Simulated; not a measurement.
Consider ZrP.

Input

```
crystal:
  lattice:
    - [3.6541277887, 0.0, 0.0]
    - [-1.8270638943, 3.1645674937, 0.0]
    - [0.0, 0.0, 6.4279638727]
  atoms:
    - { symbol: Zr, position: [0.6666666667, 0.3333333333, 0.75] }
    - { symbol: Zr, position: [0.3333333333, 0.6666666667, 0.25] }
    - { symbol: P, position: [0.0, 0.0, 0.0] }
    - { symbol: P, position: [0.0, 0.0, 0.5] }
basis:
  ecutwfc: 420
kpoints:
  mp_grid: { grid: [12, 12, 8] }
hamiltonian:
  xc: pbe
scf:
  occupations: { method: gaussian, width: 0.1 }
output:
  forces: true
  stress: true
  eigenvalues: true
  write_density: true
  write_potential: true
  elf: true
  volumetric_format: npy
relax:
  adjacent_minimum: "off"
  f_tol: 0.01
  max_steps: 60
  cell: { stress_tol: 0.1 }
```

Command:

```sh
dft run input.yaml --threads 1 --pin off --max-ram 2560MiB --backend cpu --events-out ev --progress --plain --runs-dir out
```

Below, planes, directions and counts refer to the conventional cell (a = 3.67 Å, b = 3.67 Å, c = 6.38 Å, α = 90.00°, β = 90.00°, γ = 120.00°).

The fields are those of the relaxed geometry.

Space group P6₃/mmc; a cell that goes back to a database of computed crystals (as listed there, or changed since), not necessarily the ambient phase.

Method: DFT PBE, scalar-relativistic, plane waves, PAW.

Q: Predict the valence pseudo-density and electron localisation function between the atoms.

A: Zr–P (2.65 Å): the density is about 0.36 e/Å³ at the midpoint; the ELF peaks at about 0.80 in the valence shell of P, 0.9 Å from its nucleus, and is about 0.35 at the midpoint.

Q: Does the calculation make it a metal, or give it a gap?

A: It is gapless in this calculation (a metal or semimetal).

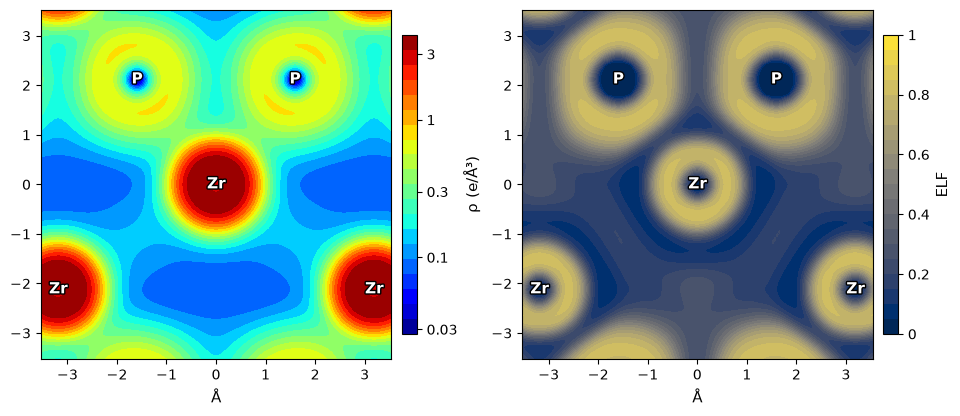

Computed valence pseudo-density and electron localisation function on the (110) plane of the conventional cell, in this order. 

Core electrons are frozen (PAW), and the valence fields are smoothed inside the atomic spheres.

Cost: the PBE cell relaxation behind this (4 atoms in its input) took 41 s of wall time on one thread of Arm Neoverse V1, with a peak memory of 0.43 GiB. The host was shared, so the time is rough. The program was a development build.
